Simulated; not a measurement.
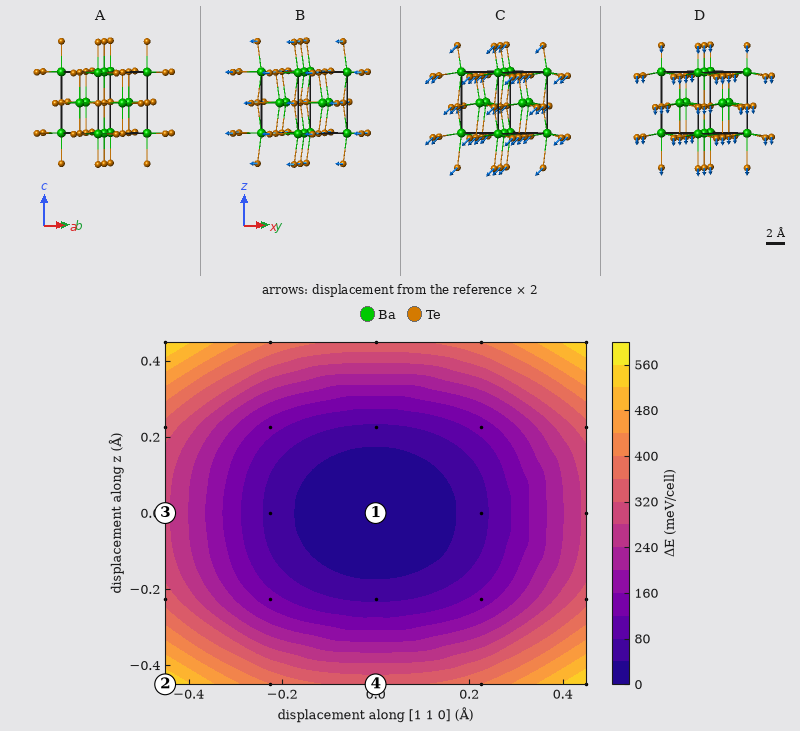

Solid BaTe (Fm-3m): the Te atom (one in each cell of 2 atoms) is moved over the plane of the Cartesian directions [1 1 0] and z, all else fixed. The map is interpolated between the computed points (dots). The frames are shuffled; each belongs to one numbered point. Style: ball-and-stick. Shown: the conventional cell (4 times the calculation's cell), nearly along the normal of the scanned plane. Blue arrows: displacements from the reference. Lengths and directions refer to the drawn axes.

The calculation used DFT LDA, scalar-relativistic, plane waves, PAW. Settings: plane-wave cutoff 420 eV; k-point mesh 8 × 8 × 8; occupations gaussian; smearing width 0.05 eV; no spin polarisation. Energies (free energies at the smearing named) are counted from the cell as listed in its source, which wasn't relaxed.

> Which frame belongs to which numbered point?

Point 1 is frame A, at (0.000, 0.000) and 0 meV/cell; 2 is frame C, at (−0.450, −0.450) and 560 meV/cell; 3 is frame B, at (−0.450, 0.000) and 289 meV/cell; 4 is frame D, at (0.000, −0.450) and 351 meV/cell. In pairs of (displacement along [1 1 0] (Å); displacement along z (Å)): the lowest computed point lies at (0.000, 0.000) (0 meV/cell), the highest at (−0.450, −0.450), (0.450, 0.450), (0.450, −0.450), (−0.450, 0.450) (560 meV/cell).  Over the ranges scanned the energy rises by about as much along both axes.

Run times: 9 of the runs behind this (LDA single point; inputs of 2 atoms) took 1.9 to 15 s of wall time each (median 9.8 s), on one thread (processor not recorded). Launch command: `dft run input.yaml --threads 1 --pin off --max-ram 1228MiB --backend cpu --events-out ev --progress --plain --runs-dir out`. The program was a development build.
